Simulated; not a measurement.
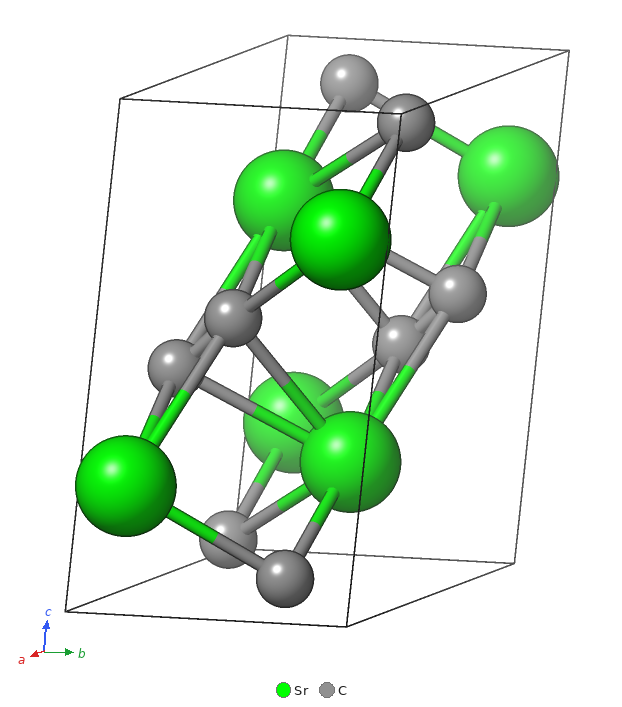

Ball-and-stick drawing of the structure, looking slightly off an axis. The conventional unit cell is drawn as a box.

SrC2, space group C2/c (No. 15), a = 6.781 Å, b = 4.291 Å, c = 7.437 Å, α = 90.00°, β = 107.32°, γ = 90.00°. Its origin is a structure listed in the Materials Project. The cell was then strained or its atoms displaced on purpose. It was the input of a calculation with the program.

This one geometry was computed with an electronic-structure code (DFT, plane waves, PAW) at three levels of theory: HSE06, PBE and r2SCAN. It was relaxed with r2SCAN and then strained.

> How does the band gap change with the level of theory?

PBE: a gap of 1.83 eV, indirect; r2SCAN: a gap of 2.16 eV, indirect; HSE06: a gap of 3.10 eV, indirect.

> Collect the results in a table.

| level | cutoff (eV) | k-mesh of the run's cell | gap (eV) | pressure (GPa) |
| --- | --- | --- | --- | --- |
| HSE06 | 420 | 4×4×2 | 3.10 | 6.6 |
| PBE | 420 | 8×8×4 | 1.83 | 8.0 |
| r2SCAN | 500 | 8×8×4 | 2.16 | 7.1 |

Gaps are taken on the k-mesh, the band path or extra points of each run.

Wall-clock times with 6 atoms in the input: PBE single point, 5.1 s; r2SCAN single point, 15 s; HSE06 single point, 52 s. They ran on 4 threads of Arm Neoverse N1. This isn't a like-for-like benchmark. The hosts were shared, and the program was a development build.
